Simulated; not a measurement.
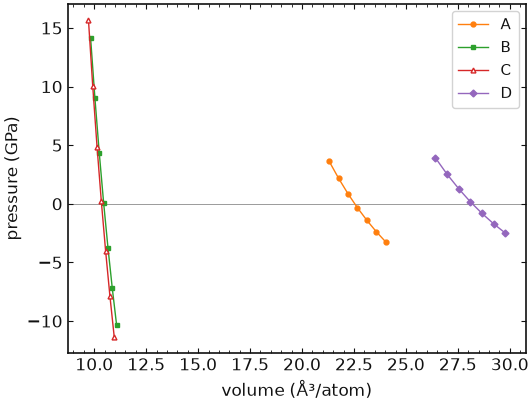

The figure shows the pressure against volume, with one curve for each compound, for AlN, CdSe, MgS and SiC (all in space group P6_3mc (No. 186)). The labels are replaced by letters.

Computed with an electronic-structure code: all-electron LAPW DFT, no spin polarisation; energies at scaled volumes of the given cell, shape and fractions fixed, counted from the fit's minimum, third-order Birch-Murnaghan fit. Level: PBEsol.

occupations Fermi–Dirac; smearing width 0.05 eV; potentials all electron LAPW, scalar relativistic.

Question: Which letter stands for which compound?

Answer: A: MgS; B: AlN; C: SiC; D: CdSe.

Keep in mind: the atomic fractions, and in a volume scan the shape, are frozen while scaling, which makes layered, chain and framework solids too stiff.

Cost: 4 timed runs behind this (PBEsol equation of state; inputs of 4 atoms) took 89 s to 6.1 min of wall time each, on 2 threads of AMD EPYC 7R43 (Zen 3) or Arm Neoverse V1. The hosts were shared, and the program was a development build.
